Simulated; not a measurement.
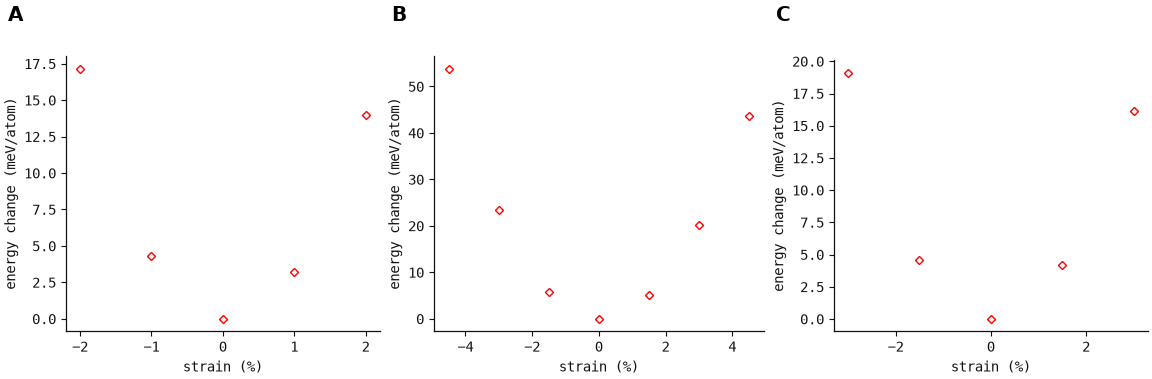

Each panel shows the energy change against strain for one of these solids: Al₃GaN₄, P-43m (No. 215), 10.7 Å³/atom, strain kind biaxial ab; SnO₂, P4_2/mnm (No. 136), 12.1 Å³/atom, strain kind biaxial ab; ZrS, Fm-3m (No. 225), 17.8 Å³/atom, strain kind biaxial ab.

How it was computed, with an electronic-structure code: energy, stress and cell of a relaxed crystal along a series of strains, atoms and what the cell freedom names relaxed within the symmetry; stress is positive in compression; plane waves with PAW datasets, Γ-centred k mesh; energies extrapolated to zero smearing. Level: r2SCAN, no spin polarisation.

Match the panels to the solids.

A is ZrS (energy change from 0.00 meV/atom to 17.17 meV/atom); B is SnO₂ (energy change from 0.00 meV/atom to 53.86 meV/atom); C is Al₃GaN₄ (energy change from 0.00 meV/atom to 19.12 meV/atom).

For ZrS, limits of the calculation: given cell holds a small stress on this mesh.

Time and hardware: 17 timed runs behind this (inputs of 4 to 8 atoms) took 11 s to 6.6 min of wall time each (median 1.9 min), on 1 to 2 threads of various Arm Neoverse and Intel Xeon processors. The hosts were shared, so the times are rough. The program was a development build.
